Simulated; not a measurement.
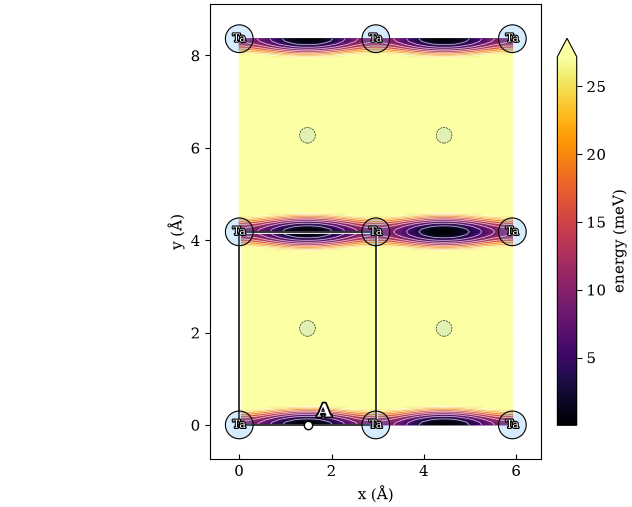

Cu on a Ta(110) slab cut from the Fm-3m phase, its upper half relaxed before the scan (16 atoms of substrate and one adsorbate in a 2 × 2 cell). Cu is moved over the surface cell at a fixed height above a rigid substrate; the origin of the map has the adsorbate above Ta13; the height is held at 3.40 Å. Places are given modulo a cell vector. The map is drawn in real space over the plane of the surface. The grid has 6 × 10 points; 24 points were computed and 36 follow by symmetry. Places are given in fractions of the 1 × 1 surface cell. Energies: meV, counted from the lowest grid point. The runs have no spin polarisation, so an open-shell adsorbate far from the surface lies too high. At a fixed height the lowest place need not be the adsorption site. Theory: DFT PBE+D3(BJ), scalar-relativistic, plane waves, PAW. Settings: cutoff 420 eV, k-mesh 5×4×1, gaussian smearing 0.1 eV, no spin polarisation.

The picture shows a smooth colour map with a few white contour lines, labelled circles for the atoms of the top layer and small ones for the second layer, the outline of one cell of the 2 × 2 shown, one colour for all values above the top of the scale, the point A. Between grid points the surface is interpolated.

Find the lowest pass out of the well at A.

Answer. The easiest path leads from the well at a bridge site between two Ta atoms, (3/6, 0/10) of the cell vectors to its copy one period on. Its highest point lies about 11 meV above the bottom of the first well on the interpolated surface, at the top site over a surface Ta atom, (0/6, 0/10) of the cell vectors. This is the barrier on the constrained surface; relaxing the other coordinates would change it.

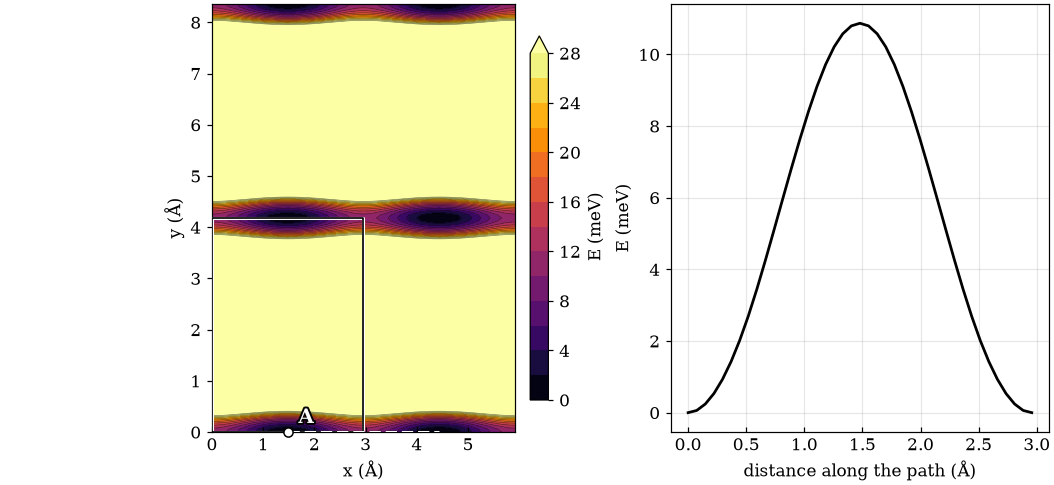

Drawn: filled contours, a line along the lowest path, the outline of one cell of the 2 × 2 shown, one colour for all values above the top of the scale, the energy along the path at the right. Between grid points the surface is interpolated.

PAW datasets: the set soft_1.

The run behind this (17 atoms in its input) took 37 min on 4 threads of Intel Xeon 6975P-C (Granite Rapids). The command was `dft run input.yaml --threads 4 --pin off --max-ram 12288MiB --backend cpu --events-out ev --progress --plain --runs-dir out`. The host was shared, and the program was a development build.
